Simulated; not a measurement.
A series of calculations on CaC$_{2}$

Part 1: Relaxation

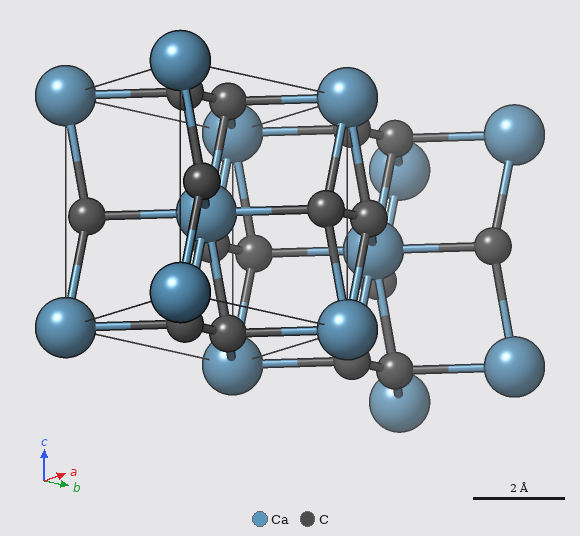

Starting structure of crystalline CaC2 (set up in Immm). A ball-and-stick model of the cell of the calculation, repeated 1 × 2 × 1 with one cell outlined, seen from a free direction.

Case: uniaxial strain along a of +3.0 %; b, c and atoms relaxed.

Method: DFT r2SCAN, scalar-relativistic, plane waves, PAW.

Input
```yaml
crystal:
  lattice:
    - [3.8916050742, 0.0, 0.0]
    - [0.0, 4.8344409758, 0.0]
    - [0.0, 0.0, 5.2898634275]
  atoms:
    - { symbol: Ca, position: [0.0, 0.0, 0.0] }
    - { symbol: Ca, position: [0.5, 0.5, 0.5] }
    - { symbol: C, position: [0.0, 0.8711618092, 0.5] }
    - { symbol: C, position: [0.0, 0.1288381908, 0.5] }
    - { symbol: C, position: [0.5, 0.3711618092, 0.0] }
    - { symbol: C, position: [0.5, 0.6288381908, 0.0] }
basis:
  ecutwfc: 500
kpoints:
  mp_grid: { grid: [6, 6, 4] }
hamiltonian:
  xc: r2scan
scf:
  occupations: { method: gaussian, width: 0.02 }
output:
  forces: true
  stress: true
  eigenvalues: true
relax:
  adjacent_minimum: "off"
  f_tol: 0.008
  max_steps: 40
  cell: { stress_tol: 0.05, fix: [a, angles] }
```

### Predict the outcome.

No atom moves by more than 0.005 Å relative to the cell. The drawn cell changes as follows: a unchanged at 3.892 Å, b 4.834 → 4.826 Å (−0.2 %), c 5.290 → 5.317 Å (+0.5 %); the volume changes by +0.3 %. Among the contacts that change: Ca1–C3 2.717 → 2.731 Å, Ca1–C5 2.647 → 2.643 Å. The space group stays Immm (No. 71). After 2 accepted moves (3 points after the start) the energy has fallen by 0.4 meV per atom. The largest force component goes from 0.32 to 0.0013 eV/Å. Pressure: −0.34 GPa at the start and −0.88 GPa at the end. At 1 point the geometry stayed and the basis and grid were re-selected for the new cell (energy shift of less than 0.05 meV per atom at most each time). The run took roughly 120 core-seconds on a shared host.

Part 2: Relaxation

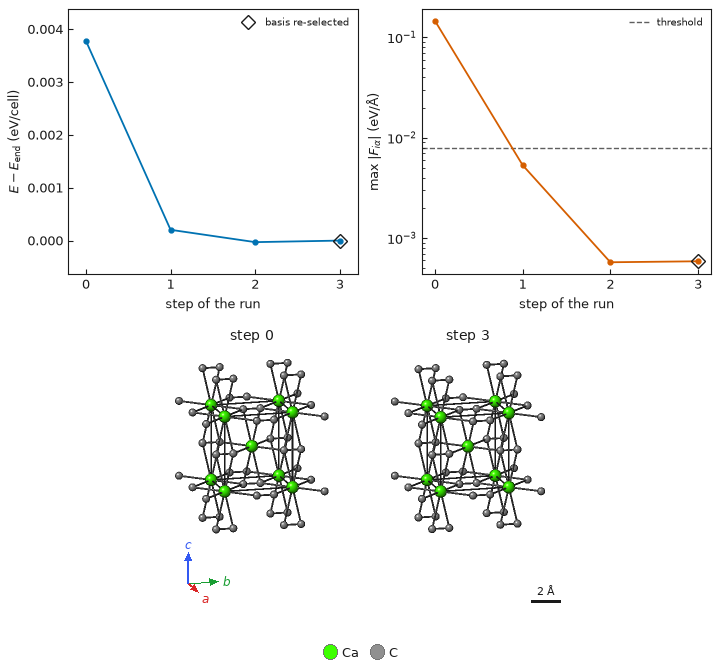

First and last geometry of a relaxation of crystalline CaC2 (set up in Immm), with the history of the run. The picture is a ball-and-stick view of the cell of the calculation, seen slightly off an axis.

Case: uniaxial strain along a of -4.5 %; b, c and atoms relaxed.

These are results of DFT r2SCAN, scalar-relativistic, plane waves, PAW, not measurements. Set-up: plane-wave cutoff 500 eV; k-point mesh 6 × 6 × 4; occupations gaussian; smearing width 0.02 eV; no spin polarisation; cell relaxed at fixed a, angles; force threshold 0.008 eV/Å; at most 40 steps.

### Read the history and describe the run.

It converged. The atoms keep their places relative to the cell (all moves are under 0.005 Å). The volume changes by −0.4 %, with a unchanged at 3.608 Å, b 4.926 → 4.951 Å (+0.5 %), c 5.390 → 5.343 Å (−0.9 %). Among the contacts that change: C–Ca 2.766 → 2.743 Å, C–Ca 2.576 → 2.585 Å. The space group stays Immm (No. 71). Over 2 accepted moves (3 points after the start) the energy falls by 3.8 meV per cell of the calculation. The largest force component goes from 0.15 to 0.00059 eV/Å. Pressure: 1.26 GPa at the start and 1.48 GPa at the end. At 1 point the geometry stayed and the basis and grid were re-selected for the new cell (energy shift of less than 0.05 meV per cell of the calculation at most each time).

Part 3: Series

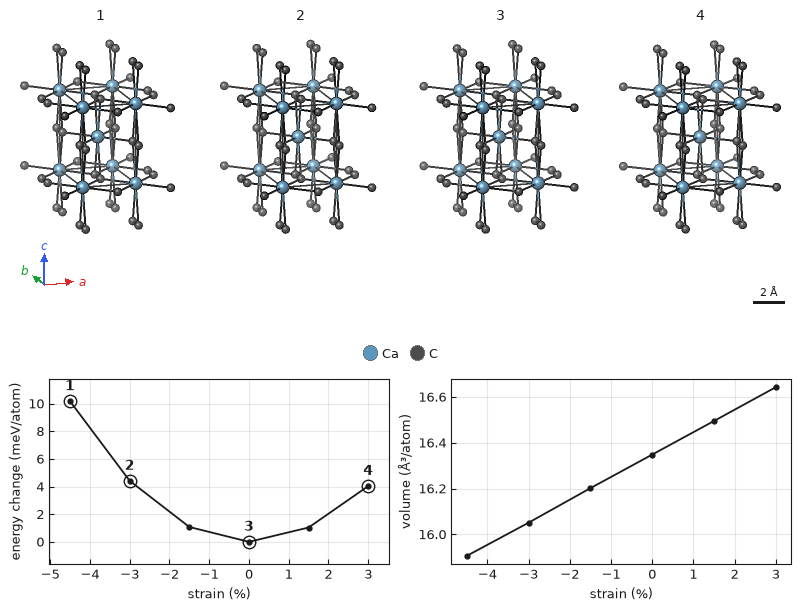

Members of a series of calculations on a crystal of CaC2 (set up in Immm), marked on the first curve. A ball-and-stick model of the cell of the calculation, seen slightly off an axis.

All numbers below come from DFT r2SCAN, scalar-relativistic, plane waves, PAW. (plane-wave cutoff 500 eV; k-point mesh 6 × 6 × 4; occupations gaussian; smearing width 0.02 eV; no spin polarisation)

**Describe the series.**

Uniaxial strain along a; b, c and atoms relaxed. 1 (strain −4.5 %): energy change 10.2 meV/atom, volume 15.91 Å³ per atom. 2 (strain −3.0 %): energy change 4.4 meV/atom, volume 16.05 Å³ per atom. 3 (strain 0.0 %): energy change 0.0 meV/atom, volume 16.35 Å³ per atom. 4 (strain 3.0 %): energy change 4.0 meV/atom, volume 16.64 Å³ per atom. The rest compares 1 with 4. Cell: a 3.608 → 3.892 Å (+7.9 %), b 4.951 → 4.826 Å (−2.5 %), c 5.343 → 5.317 Å (−0.5 %). Volume +4.6 %. Some distances before and after: C–Ca 2.585 → 2.643 Å, C–Ca 2.743 → 2.731 Å.
